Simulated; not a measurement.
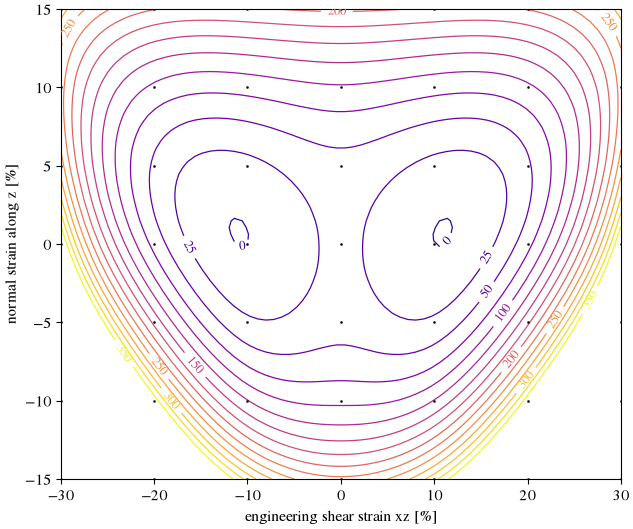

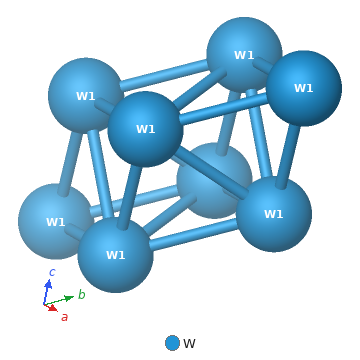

Energy landscape of W (Fm-3m, No. 225; 1 atom in the cell). The energy is mapped over two homogeneous strains (x, y and z along the cube axes). First axis: engineering shear strain xz. Second axis: normal strain along z. Nothing is relaxed (symmetry fixes all fractional coordinates). The grid has 7 × 7 points; 28 points were computed and 21 follow by symmetry. Points are written as (first, second). All energies are given in meV/atom relative to the lowest grid point. All numbers below come from an electronic-structure code, DFT PBEsol, scalar-relativistic, plane waves, PAW. Settings: cutoff 420 eV, k-mesh 20×20×20, gaussian smearing 0.15 eV, no spin polarisation.

Drawn: contour lines labelled in meV/atom (none above 350), dots at the grid points. Between grid points the surface is interpolated. The second picture is the structure at the lowest point

What does the map say about the system?

The lowest grid point is at (−10 %, 0 %); the map holds 2 wells of about this depth. The reference structure, at (0 %, 0 %), is a saddle of this map. No other kind of well shows on this grid. The highest grid point, (−30 %, −15 %), lies 1560 meV/atom above the lowest. On the interpolated surface the easiest way out of the lowest well to a well of about the same depth near (10 %, 0 %) passes a barrier of about 29 meV/atom. Round the minimum the valley is somewhat tilted: raising engineering shear strain xz shifts the best value of normal strain along z downwards (coupling k₁₂/√(k₁₁k₂₂) about 0.3). The reference (Fm-3m) is not the lowest structure on this map: a distortion lowers the energy (space group Immm at the lowest grid point).

The input of one point:

```yaml
crystal:
  lattice:
    - [-0.0999563461, 1.9991269217, 1.9991269217]
    - [1.8991705756, 0.0, 1.8991705756]
    - [1.9991269217, 1.9991269217, -0.0999563461]
  atoms:
    - { symbol: W, position: [0.0, 0.0, 0.0] }
basis:
  ecutwfc: 420
kpoints:
  mp_grid: { grid: [20, 20, 20] }
hamiltonian:
  xc: pbesol
  pseudopotentials: { kind: paw, paw: { folder: soft_1 } }
scf:
  occupations: { method: gaussian, width: 0.15 }
output:
  forces: true
  stress: true
  eigenvalues: true
```

The whole map (28 points run) took 8.1 min on 1 thread of Intel(R) Xeon(R) Platinum 8488C (Sapphire Rapids) (shared host).
